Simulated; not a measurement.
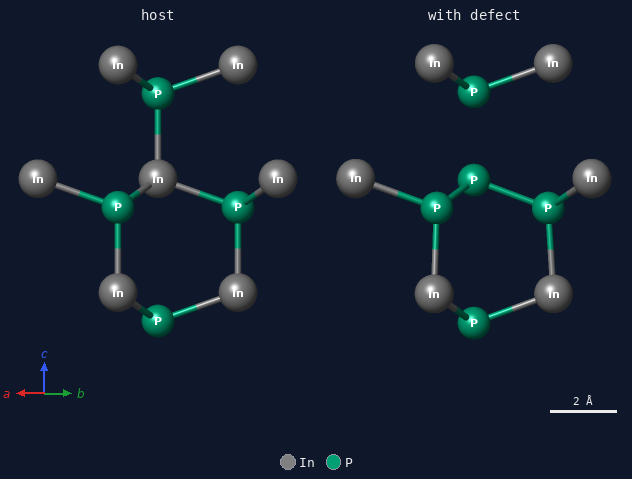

Left: perfect InP. Right: the same region with one point defect, after relaxing the atoms in a supercell of 48 sites. The picture is a ball-and-stick view of the atoms within 4.6 Å of one point, in a slice 5.0 Å thick across the line of sight, seen along [110].

Computed with DFT PBE, scalar-relativistic, plane waves, PAW. (plane-wave cutoff 420 eV; k-point mesh 2 × 2 × 2; occupations gaussian; smearing width 0.01 eV; mesh shifted by (0.5, 0.5, 0.5); no spin polarisation) The cell is small and the k-mesh coarse, so the numbers are rough. The axes drawn are those of the host's conventional cell.

### Which defect is it?

An indium atom is replaced by phosphorus.

The charge state of the cell is 0.

### How does the lattice respond?

In the host the In atom has 4 P at 2.58 to 2.59 Å; the P atom ends with 4 P at 2.41 to 2.68 Å. Of the host's atoms, a phosphorus atom moves furthest from its site, by 0.18 Å. Relaxing the atoms from the host's sites lowers the energy by 0.13 eV. At a tolerance of 0.02 Å the relaxed supercell has space group R3.

Wall time of the runs with 48 atoms in the input, where recorded: PBE single point, 33 s; PBE relaxation, 6.7 min. They ran on 4 threads of Arm Neoverse V1. The times give a sense of scale, and aren't a controlled comparison. The machines were shared, and the program was a development build.
